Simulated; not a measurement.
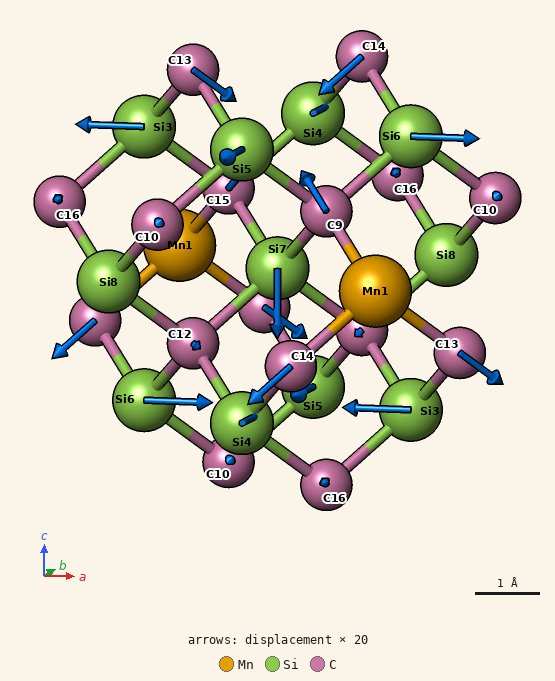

This is a relaxation of a defect cell of composition MnSi7C8 (coarse preliminary run). The starting structure is drawn; blue arrows show the displacements, 20 times their true length.

A ball-and-stick model of the atoms within 4.2 Å of the atom that moves most (axes of the conventional cell (4 times the calculation's cell)), seen slightly off an axis. Lengths and directions refer to the drawn axes.

Case: Mn on a Si site (d), charge +0, atoms relaxed at the host's cell.

Level of theory: DFT PBE, scalar-relativistic, plane waves, PAW.

Input
```yaml
crystal:
  lattice:
    - [0.0, 4.3797259441, -4.3797259441]
    - [4.3797259441, 4.3797259441, 0.0]
    - [4.3797259441, 0.0, -4.3797259441]
  atoms:
    - { symbol: Mn, position: [0.375, 0.375, 0.375], spin: 4.0 }
    - { symbol: Si, position: [0.375, 0.875, 0.375] }
    - { symbol: Si, position: [0.875, 0.375, 0.375] }
    - { symbol: Si, position: [0.875, 0.875, 0.375] }
    - { symbol: Si, position: [0.375, 0.375, 0.875] }
    - { symbol: Si, position: [0.375, 0.875, 0.875] }
    - { symbol: Si, position: [0.875, 0.375, 0.875] }
    - { symbol: Si, position: [0.875, 0.875, 0.875] }
    - { symbol: C, position: [0.5, 0.5, 0.0] }
    - { symbol: C, position: [0.5, 0.0, 0.0] }
    - { symbol: C, position: [1.0, 0.5, 0.0] }
    - { symbol: C, position: [1.0, 0.0, 0.0] }
    - { symbol: C, position: [0.5, 0.5, 0.5] }
    - { symbol: C, position: [0.5, 0.0, 0.5] }
    - { symbol: C, position: [1.0, 0.5, 0.5] }
    - { symbol: C, position: [1.0, 0.0, 0.5] }
  host:
    lattice:
      - [0.0, 2.189862972, 2.189862972]
      - [2.189862972, 0.0, 2.189862972]
      - [2.189862972, 2.189862972, 0.0]
    atoms:
      - { symbol: Si, position: [0.25, 0.25, 0.25] }
      - { symbol: C, position: [0.0, 0.0, 0.0] }
basis:
  ecutwfc: 420
  xc_grid: 2
kpoints:
  mp_grid: { grid: [1, 1, 1], shift: [0.0, 0.0, 0.0] }
hamiltonian:
  xc: pbe
scf:
  occupations: { method: gaussian, width: 0.01 }
output:
  forces: true
  stress: false
  eigenvalues: true
  populations: true
  charged_corrections:
    defect_position: [0.375, 0.375, 0.375]
    epsilon: [[10.3878, 0.0, 0.0], [0.0, 10.3878, 0.0], [0.0, 0.0, 10.3878]]
magnetization:
  spin_polarized: true
relax:
  adjacent_minimum: "off"
  f_tol: 0.025
  max_steps: 45
```

Launched with:
```bash
dft run input.yaml --threads 4 --pin off --max-ram 8192MiB --backend cpu --events-out ev --progress --plain --runs-dir out
```

Q: What happened in the run?

A: After 4 geometry steps the energy has fallen by 0.428 eV per cell of the calculation. Largest force component: 2 eV/Å at the start, 0.022 eV/Å at the end. The largest moves, 0.057 Å, are those of Si2, Si3, Si4, Si5, Si6 and Si7. Si7 goes along −c. Largest moves by element: Si 0.057 Å, C 0.049 Å. Mn stays in place. The cell stays as it was. Some distances before and after: Mn1–C13 1.896 → 1.946 Å, Si3–C11 1.896 → 1.861 Å, Si3–C13 1.896 → 1.915 Å, Si8–C10 1.896 → 1.906 Å. Among the angles between lasting bonds that change: C9–Si7–C15 109.5° → 103.9°, Mn1–C15–Si3 109.5° → 106.7°, Si3–C15–Si4 109.5° → 112.1°. The run took 4.9 s on 4 threads of Intel(R) Xeon(R) Platinum 8488C (Sapphire Rapids), on a shared host, peak memory 0.55 GiB.

Limits of the set-up: the k-point mesh may be coarse for a cell with partly filled bands; the periodic images lie only 6.2 Å apart, so the values are limited by the cell's size.
